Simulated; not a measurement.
# Si₁₄H₅: geometry relaxation (part 3 of 3)

The same run, continued: Si₁₄H₅ (slab, 19 atoms in the cell); DFT RPBE, scalar-relativistic, plane waves, PAW, spin-polarised; cutoff 420 eV, 4×7×1 k-mesh, Gaussian smearing of 0.05 eV, collinear spins. The structure derives from an entry of the Crystallography Open Database. The input holds or restrains some coordinates.

### Output, continued
```
--- Relaxed structure (6 steps of the walk, 6 accepted, 0 SCFs on fresh bases) ---
  F+E_penalty+E_count = -9022.30472816 eV   max|allowed force component| = 1.203e-2 eV/Å
  atoms:
    - { symbol: H, position: [0.5, 0.6872900771, 0.3012770434] }
    - { symbol: H, position: [0.5, 0.3127099229, 0.3012770434] }
    - { symbol: H, position: [0.0, 0.3127099229, 0.3012770434] }
    - { symbol: H, position: [0.0, 0.6872900771, 0.3012770434] }
    - { symbol: Si, position: [0.5, 0.0, 0.3317707462] }
    - { symbol: Si, position: [0.0, 0.0, 0.3317707462] }
    - { symbol: Si, position: [0.7499999999999999, 0.0, 0.3805239226] }
    - { symbol: Si, position: [0.25, 0.0, 0.3805239226] }
    - { symbol: Si, position: [0.7499999999999999, 0.5, 0.429277099] }
    - { symbol: Si, position: [0.25, 0.5, 0.429277099] }
    - { symbol: Si, position: [-2.4695314928635158e-5, 0.5, 0.47982962660878187] }
    - { symbol: Si, position: [0.5003339579472684, 0.5, 0.4761928510698469] }
    - { symbol: Si, position: [0.0011376031048048617, 0.0, 0.529961556451326] }
    - { symbol: Si, position: [0.49821720761646193, 0.0, 0.523446465364995] }
    - { symbol: Si, position: [0.26090976588527653, 0.0, 0.5757876819957638] }
    - { symbol: Si, position: [0.7406088120390655, 0.0, 0.5753687487060617] }
    - { symbol: Si, position: [0.3422795728468813, 0.5, 0.618404305975598] }
    - { symbol: Si, position: [0.6528953940441417, 0.5, 0.6156353872439924] }
    - { symbol: H, position: [0.2788787627204314, 0.5, 0.6687821008229294] }
--- Löwdin populations: 19 sites ---
  site symbol       q [e]    m [muB]
     0      H      1.0595    -0.0000
     1      H      1.0595    -0.0000
     2      H      1.0611    -0.0000
     3      H      1.0611    -0.0000
     4     Si      3.7350     0.0002
     5     Si      3.7407     0.0033
     6     Si      4.0042     0.0011
     7     Si      4.0034     0.0022
     8     Si      3.9595    -0.0008
     9     Si      3.9587    -0.0024
    10     Si      3.9581     0.0043
    11     Si      3.9737     0.0248
    12     Si      3.9433     0.0030
    13     Si      3.9264     0.0355
    14     Si      3.9834     0.0170
    15     Si      3.9555    -0.0068
    16     Si      3.8357     0.0046
    17     Si      3.9925     0.3337
    18      H      1.0453     0.0011
  spilling = 0.012189 (of n_electrons = 61.000000)
```

### Trajectory as extended XYZ (Å, eV, eV/Å), 6 frames, from step=1 to step=6
```
19
Lattice="7.7809 0.0000 0.0000 0.0000 3.8905 0.0000 0.0000 0.0000 28.2132" Properties=species:S:1:pos:R:3:forces:R:3 step=1 energy=-9021.64125
H     3.8905    2.6739    8.5000    0.0078   0.4284  -0.1075
H     3.8905    1.2166    8.5000    0.0078  -0.4284  -0.1075
H     0.0000    1.2166    8.5000   -0.0255  -0.4308  -0.1283
H     0.0000    2.6739    8.5000   -0.0255   0.4308  -0.1283
Si    3.8905    0.0000    9.3603   -0.0303   0.0000   0.4292
Si    0.0000    0.0000    9.3603    0.0674   0.0000   0.3828
Si    5.8357    0.0000   10.7358    0.1164   0.0000  -0.0878
Si    1.9452    0.0000   10.7358   -0.2313   0.0000  -0.1008
Si    5.8357    1.9452   12.1113    0.3231   0.0000  -0.0264
Si    1.9452    1.9452   12.1113   -0.2329   0.0000  -0.1515
Si   -0.0042    1.9452   13.5547    0.0848   0.0000  -0.0086
Si    3.8931    1.9452   13.4195   -0.4417   0.0000   0.0679
Si    0.0286    0.0000   14.9807   -0.1787   0.0000   0.0276
Si    3.8242    0.0000   14.7487    0.5957   0.0000   0.2994
Si    2.0498    0.0000   16.3147   -0.5957   0.0000   0.6795
Si    5.7454    0.0000   16.2455   -0.5923   0.0000   0.1291
Si    2.4372    1.9452   17.6999    0.1892   0.0000  -2.6226
Si    4.6379    1.9452   16.9690    1.3464   0.0000  -0.1131
H     2.4372    1.9452   19.1199   -0.3844   0.0000   1.5667
19
Lattice="7.7809 0.0000 0.0000 0.0000 3.8905 0.0000 0.0000 0.0000 28.2132" Properties=species:S:1:pos:R:3:forces:R:3 step=2 energy=-9022.05985
H     3.8905    2.6739    8.5000    0.0002   0.4289  -0.1081
H     3.8905    1.2166    8.5000    0.0002  -0.4289  -0.1081
H     0.0000    1.2166    8.5000   -0.0114  -0.4313  -0.1261
H     0.0000    2.6739    8.5000   -0.0114   0.4313  -0.1261
Si    3.8905    0.0000    9.3603   -0.0037   0.0000   0.4240
Si    0.0000    0.0000    9.3603    0.0301   0.0000   0.3787
Si    5.8357    0.0000   10.7358    0.1180   0.0000  -0.0826
Si    1.9452    0.0000   10.7358   -0.1884   0.0000  -0.1025
Si    5.8357    1.9452   12.1113    0.0911   0.0000   0.1022
Si    1.9452    1.9452   12.1113   -0.2024   0.0000  -0.0843
Si    0.0003    1.9452   13.5425   -0.0216   0.0000  -0.0284
Si    3.8757    1.9452   13.4489    0.0126   0.0000   0.0990
Si    0.0158    0.0000   14.9560    0.0392   0.0000  -0.0156
Si    3.8790    0.0000   14.8076    0.0017   0.0000  -0.0297
Si    2.0074    0.0000   16.3044   -0.0377   0.0000   0.0372
Si    5.8004    0.0000   16.2697   -0.1993   0.0000  -0.1744
Si    2.5449    1.9452   17.5605    0.0847   0.0000  -0.6161
Si    4.8272    1.9452   17.0150    0.4696   0.0000   0.4159
H     2.3096    1.9452   19.0330   -0.1719   0.0000   0.1447
19
Lattice="7.7809 0.0000 0.0000 0.0000 3.8905 0.0000 0.0000 0.0000 28.2132" Properties=species:S:1:pos:R:3:forces:R:3 step=3 energy=-9022.20470
H     3.8905    2.6739    8.5000   -0.0020   0.4284  -0.1092
H     3.8905    1.2166    8.5000   -0.0020  -0.4284  -0.1092
H     0.0000    1.2166    8.5000   -0.0026  -0.4322  -0.1232
H     0.0000    2.6739    8.5000   -0.0026   0.4322  -0.1232
Si    3.8905    0.0000    9.3603    0.0051   0.0000   0.4164
Si    0.0000    0.0000    9.3603    0.0064   0.0000   0.3725
Si    5.8357    0.0000   10.7358    0.1276   0.0000  -0.0974
Si    1.9452    0.0000   10.7358   -0.1516   0.0000  -0.1115
Si    5.8357    1.9452   12.1113    0.1190   0.0000   0.0416
Si    1.9452    1.9452   12.1113   -0.2133   0.0000  -0.0657
Si    0.0012    1.9452   13.5378   -0.0314   0.0000  -0.0125
Si    3.8803    1.9452   13.4447    0.1095   0.0000  -0.0041
Si    0.0248    0.0000   14.9498    0.0750   0.0000  -0.0001
Si    3.9087    0.0000   14.7867   -0.0684   0.0000   0.0028
Si    2.0397    0.0000   16.2612   -0.0725   0.0000  -0.0456
Si    5.8070    0.0000   16.2618   -0.1217   0.0000  -0.2998
Si    2.6093    1.9452   17.4882   -0.0388   0.0000  -0.2996
Si    4.9548    1.9452   17.1690    0.3008   0.0000   0.4993
H     2.2090    1.9452   18.9316   -0.0365   0.0000   0.0685
19
Lattice="7.7809 0.0000 0.0000 0.0000 3.8905 0.0000 0.0000 0.0000 28.2132" Properties=species:S:1:pos:R:3:forces:R:3 step=4 energy=-9022.30132
H     3.8905    2.6739    8.5000    0.0000   0.4280  -0.1104
H     3.8905    1.2166    8.5000    0.0000  -0.4280  -0.1104
H     0.0000    1.2166    8.5000   -0.0022  -0.4318  -0.1213
H     0.0000    2.6739    8.5000   -0.0022   0.4318  -0.1213
Si    3.8905    0.0000    9.3603   -0.0012   0.0000   0.4086
Si    0.0000    0.0000    9.3603    0.0066   0.0000   0.3724
Si    5.8357    0.0000   10.7358    0.1158   0.0000  -0.1114
Si    1.9452    0.0000   10.7358   -0.1276   0.0000  -0.1196
Si    5.8357    1.9452   12.1113    0.2010   0.0000  -0.0270
Si    1.9452    1.9452   12.1113   -0.2322   0.0000  -0.0777
Si   -0.0005    1.9452   13.5344    0.0139   0.0000  -0.0053
Si    3.8891    1.9452   13.4363    0.0211   0.0000  -0.0244
Si    0.0155    0.0000   14.9455   -0.0283   0.0000   0.0138
Si    3.8745    0.0000   14.7676    0.0102   0.0000   0.0142
Si    2.0278    0.0000   16.2480   -0.0179   0.0000  -0.0511
Si    5.7686    0.0000   16.2236   -0.0443   0.0000  -0.0196
Si    2.6541    1.9452   17.4437   -0.0076   0.0000   0.1004
Si    5.0600    1.9452   17.3320    0.0962   0.0000   0.0727
H     2.1910    1.9452   18.8802   -0.0014   0.0000  -0.0830
19
Lattice="7.7809 0.0000 0.0000 0.0000 3.8905 0.0000 0.0000 0.0000 28.2132" Properties=species:S:1:pos:R:3:forces:R:3 step=5 energy=-9022.30450
H     3.8905    2.6739    8.5000   -0.0007   0.4279  -0.1107
H     3.8905    1.2166    8.5000   -0.0007  -0.4279  -0.1107
H     0.0000    1.2166    8.5000   -0.0006  -0.4318  -0.1210
H     0.0000    2.6739    8.5000   -0.0006   0.4318  -0.1210
Si    3.8905    0.0000    9.3603    0.0012   0.0000   0.4075
Si    0.0000    0.0000    9.3603    0.0019   0.0000   0.3729
Si    5.8357    0.0000   10.7358    0.1159   0.0000  -0.1117
Si    1.9452    0.0000   10.7358   -0.1221   0.0000  -0.1189
Si    5.8357    1.9452   12.1113    0.2321   0.0000  -0.0318
Si    1.9452    1.9452   12.1113   -0.2330   0.0000  -0.0586
Si    0.0002    1.9452   13.5369   -0.0016   0.0000   0.0017
Si    3.8918    1.9452   13.4352    0.0166   0.0000  -0.0045
Si    0.0108    0.0000   14.9511   -0.0079   0.0000  -0.0011
Si    3.8772    0.0000   14.7681   -0.0032   0.0000  -0.0027
Si    2.0309    0.0000   16.2449   -0.0037   0.0000  -0.0070
Si    5.7640    0.0000   16.2312    0.0069   0.0000  -0.0035
Si    2.6660    1.9452   17.4435    0.0069   0.0000   0.0342
Si    5.0819    1.9452   17.3646    0.0096   0.0000   0.0014
H     2.1854    1.9452   18.8698   -0.0170   0.0000  -0.0143
19
Lattice="7.7809 0.0000 0.0000 0.0000 3.8905 0.0000 0.0000 0.0000 28.2132" Properties=species:S:1:pos:R:3:forces:R:3 step=6 energy=-9022.30473
H     3.8905    2.6739    8.5000   -0.0009   0.4279  -0.1107
H     3.8905    1.2166    8.5000   -0.0009  -0.4279  -0.1107
H     0.0000    1.2166    8.5000   -0.0006  -0.4319  -0.1210
H     0.0000    2.6739    8.5000   -0.0006   0.4319  -0.1210
Si    3.8905    0.0000    9.3603    0.0016   0.0000   0.4076
Si    0.0000    0.0000    9.3603    0.0018   0.0000   0.3729
Si    5.8357    0.0000   10.7358    0.1154   0.0000  -0.1119
Si    1.9452    0.0000   10.7358   -0.1230   0.0000  -0.1184
Si    5.8357    1.9452   12.1113    0.2409   0.0000  -0.0362
Si    1.9452    1.9452   12.1113   -0.2296   0.0000  -0.0510
Si   -0.0002    1.9452   13.5375   -0.0023   0.0000  -0.0007
Si    3.8931    1.9452   13.4349   -0.0005   0.0000   0.0001
Si    0.0089    0.0000   14.9519    0.0005   0.0000   0.0012
Si    3.8766    0.0000   14.7681   -0.0006   0.0000   0.0019
Si    2.0301    0.0000   16.2448   -0.0004   0.0000   0.0012
Si    5.7626    0.0000   16.2330   -0.0073   0.0000   0.0050
Si    2.6632    1.9452   17.4472    0.0000   0.0000  -0.0023
Si    5.0801    1.9452   17.3691    0.0120   0.0000  -0.0047
H     2.1699    1.9452   18.8685   -0.0055   0.0000  -0.0012
```

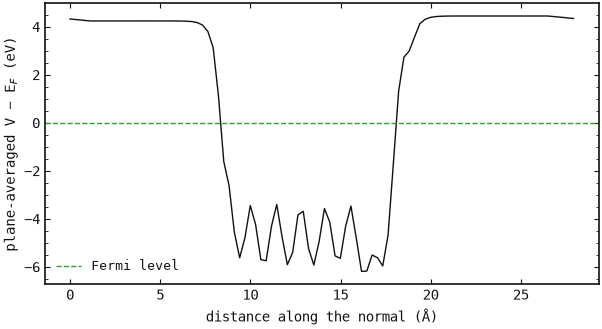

Plane average of the electrostatic potential energy of an electron across the cell, from the Fermi level. The vacuum level lies 4.45 eV above the Fermi level on the upper side and 4.24 eV on the lower.

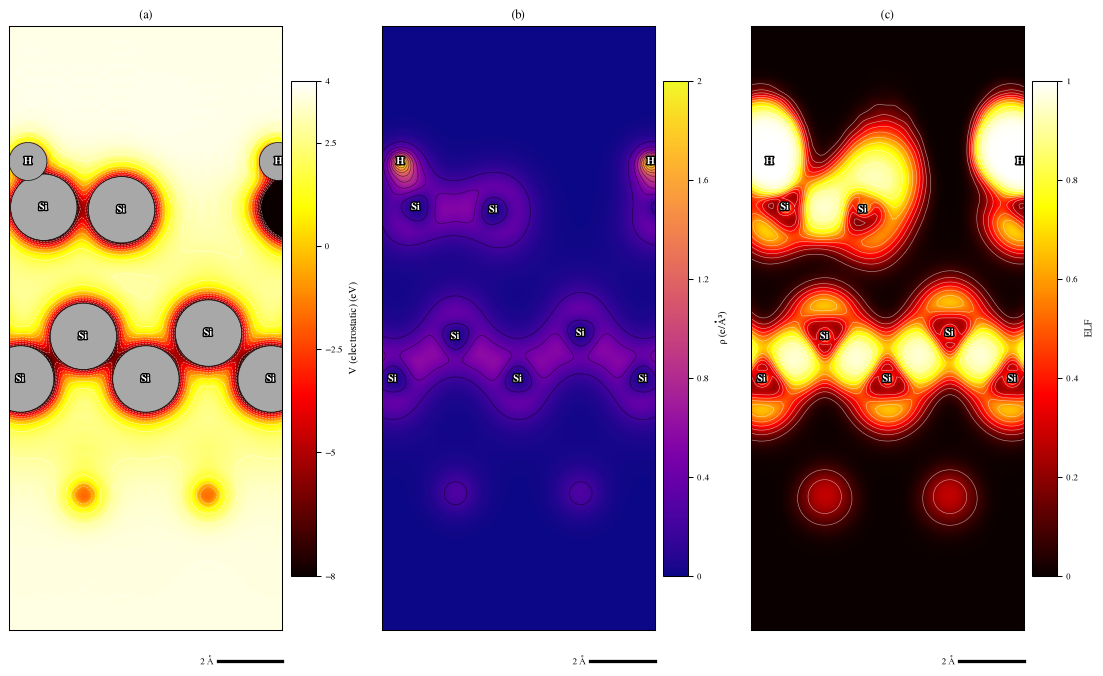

(a) electrostatic potential (local pseudopotential plus Hartree) felt by an electron; (b) valence pseudo-density; (c) electron localisation function on the (010) plane of the calculation cell, a cut from vacuum to vacuum. Grey discs, where drawn, cover atomic cores. Atoms in the plane: Si and H. Si–Si (2.41 Å): the density is about 0.53 e/Å³ at the midpoint, a local maximum along the line; the ELF peaks at about 0.95 between the atoms, which marks a covalent bond. The density dies away to nearly zero in the vacuum. In a PAW calculation such maps are meaningful between the atoms, not at the nuclei.

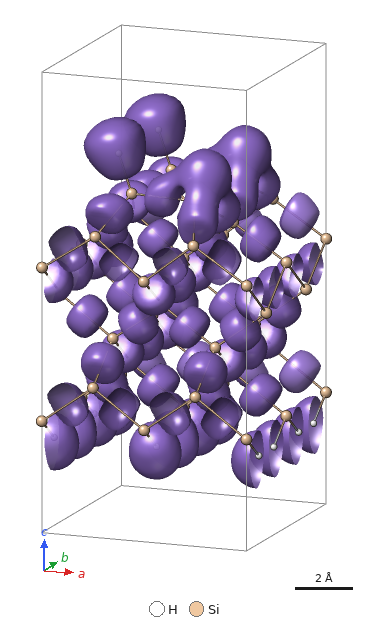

Isosurface of the ELF at 0.75 (purple), seen slightly off an axis. Core shells and regions of very low density are left out. Sticks mark near contacts. Counts are for one cell; the picture repeats the cell along the surface. Si–Si (2.35 Å): the ELF peaks at about 0.95 between the atoms (a shared electron pair).

The run was set up as follows.

### Input
```yaml
crystal:
  lattice:
    - [7.7809171445, 0.0, 0.0]
    - [0.0, 3.8904585722, 0.0]
    - [0.0, 0.0, 28.2132349151]
  atoms:
    - { symbol: H, position: [0.5, 0.6872900771, 0.3012770434] }
    - { symbol: H, position: [0.5, 0.3127099229, 0.3012770434] }
    - { symbol: H, position: [0.0, 0.3127099229, 0.3012770434] }
    - { symbol: H, position: [0.0, 0.6872900771, 0.3012770434] }
    - { symbol: Si, position: [0.5, 0.0, 0.3317707462] }
    - { symbol: Si, position: [0.0, 0.0, 0.3317707462] }
    - { symbol: Si, position: [0.75, 0.0, 0.3805239226] }
    - { symbol: Si, position: [0.25, 0.0, 0.3805239226] }
    - { symbol: Si, position: [0.75, 0.5, 0.429277099] }
    - { symbol: Si, position: [0.25, 0.5, 0.429277099] }
    - { symbol: Si, position: [-0.0005413804, 0.5, 0.4804392132] }
    - { symbol: Si, position: [0.5003387784, 0.5, 0.4756442508] }
    - { symbol: Si, position: [0.0036814755, 0.0, 0.5309802991] }
    - { symbol: Si, position: [0.4914868466, 0.0, 0.5227578473] }
    - { symbol: Si, position: [0.2634414468, 0.0, 0.5782643979] }
    - { symbol: Si, position: [0.73839624, 0.0, 0.5758095454] }
    - { symbol: Si, position: [0.3132275249, 0.5, 0.6273601379] }
    - { symbol: Si, position: [0.5960669362, 0.5, 0.6014562052] }
    - { symbol: H, position: [0.3132275249, 0.5, 0.6776911263], spin: 1.0 }
basis:
  ecutwfc: 420
kpoints:
  mp_grid: { grid: [4, 7, 1] }
hamiltonian:
  xc: rpbe
scf:
  occupations: { method: gaussian, width: 0.05 }
output:
  forces: true
  eigenvalues: true
  populations: true
  write_density: true
  write_potential: true
  elf: true
  volumetric_format: npy
magnetization:
  spin_polarized: true
relax:
  adjacent_minimum: "off"
  f_tol: 0.03
  max_steps: 70
  constraints: [{ sites: [0, 1, 2, 3, 4, 5, 6, 7, 8, 9] }]
efield:
  axis: 3
  dipole_correction: true
```

Launch command:
```bash
dft run input.yaml --threads 2 --pin off --max-ram 5120MiB --backend cpu --events-out ev --progress --plain --runs-dir out
```

### Summary

| quantity | value |
| --- | --- |
| outcome | converged under the restraints of the input |
| electrons treated | 61 |
| free energy | −9022.3047 eV |
| work function, top face | 4.45 eV |
| work function, bottom face | 4.24 eV |
| Fermi energy | −0.676 eV |
| gap on the k-point mesh | none (metallic) |
| net moment of the cell | 0.43 μB |
| integrated absolute moment | 0.46 μB |
| final volume | 854.05 Å³ |
| work function (upper face) | 4.45 eV |
| largest force (length of the vector) at the end, held atoms and coordinates included | 0.448 eV/Å |
| hardware | 2 threads of Intel Xeon (Sapphire Rapids), 64 GiB of memory available, shared host |
| wall time | 6.2 min (CPU time 12 min) |
| peak memory | 1.5 GiB |

The program warns: the exchange-correlation potential is rough where the density is thin.
